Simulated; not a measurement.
System: CO2.

```
CELL_PARAMETERS angstrom
4.83624 2.79221 3.98633
-4.83624 2.79221 3.98633
0.00000 -5.58441 3.98633
ATOMIC_POSITIONS crystal
C 0.00000 0.00000 0.00000
C 0.50000 0.50000 0.50000
C 0.49703 0.75000 0.00297
C 0.75000 0.00297 0.49703
C 0.00297 0.49703 0.75000
C 0.99703 0.50297 0.25000
C 0.50297 0.25000 0.99703
C 0.25000 0.99703 0.50297
O 0.90296 0.90296 0.90296
O 0.40296 0.40296 0.40296
O 0.09704 0.09704 0.09704
O 0.59704 0.59704 0.59704
O 0.59901 0.66087 0.10481
O 0.66087 0.10481 0.59901
O 0.10481 0.59901 0.66087
O 0.09901 0.60481 0.16087
O 0.60481 0.16087 0.09901
O 0.16087 0.09901 0.60481
O 0.40099 0.33913 0.89519
O 0.33913 0.89519 0.40099
O 0.89519 0.40099 0.33913
O 0.90099 0.39519 0.83913
O 0.39519 0.83913 0.90099
O 0.83913 0.90099 0.39519
```

Space group R-3c; a cell that goes back to a database of computed crystals (as listed there, or changed since), not necessarily the ambient phase; started from the database structure prototype, which need not be the ambient phase; not relaxed (largest force 0.8 eV/Å).

Computed with DFT, HSE06, plane waves, PAW.

> Predict the valence pseudo-density and electron localisation function between the atoms.

C–O (1.16 Å): the density is about 3.7 e/Å³ at the midpoint; the ELF peaks at about 0.80 between the atoms (inside overlapping PAW spheres, so only a guide); a short, multiple covalent bond.

> Does the calculation give a band gap?

It is gapped, with a Kohn–Sham gap of 8.5 eV on the k-point mesh, an upper bound to the gap of this method.

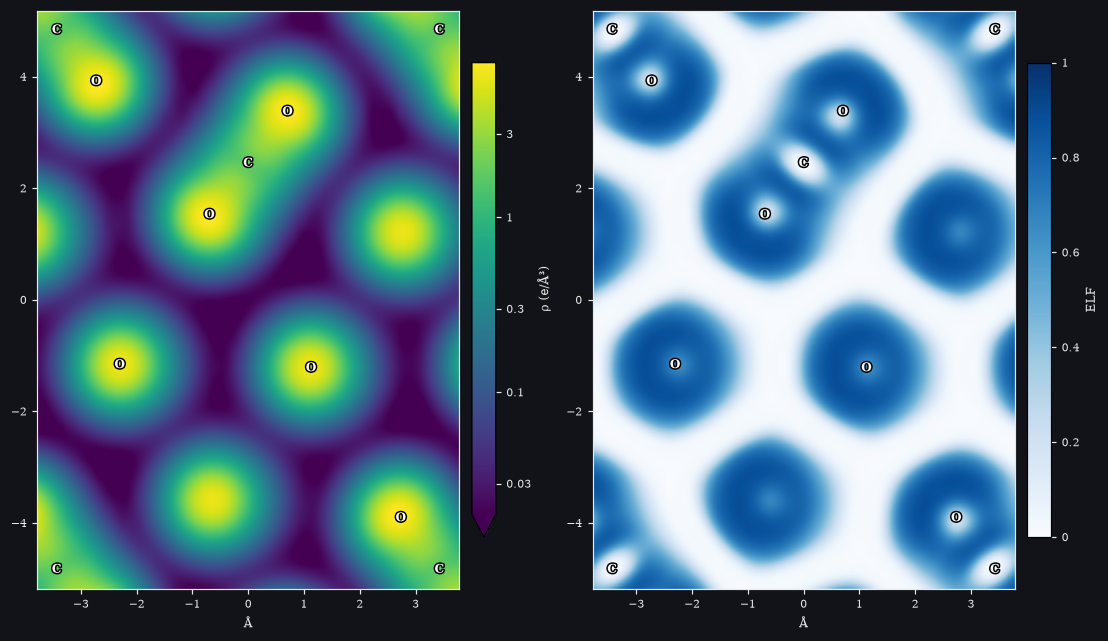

Computed valence pseudo-density and electron localisation function on the (110) plane of the calculation cell, in this order. Atoms just off the plane (O, 0.3 Å away) can leave unmarked features too.

The HSE06 single point behind this (24 atoms in its input) needed 25 s (wall time) on one NVIDIA H100 GPU, with 4 threads of AMD EPYC 7R13 (Zen 3). The host was shared, and the program was a development build.
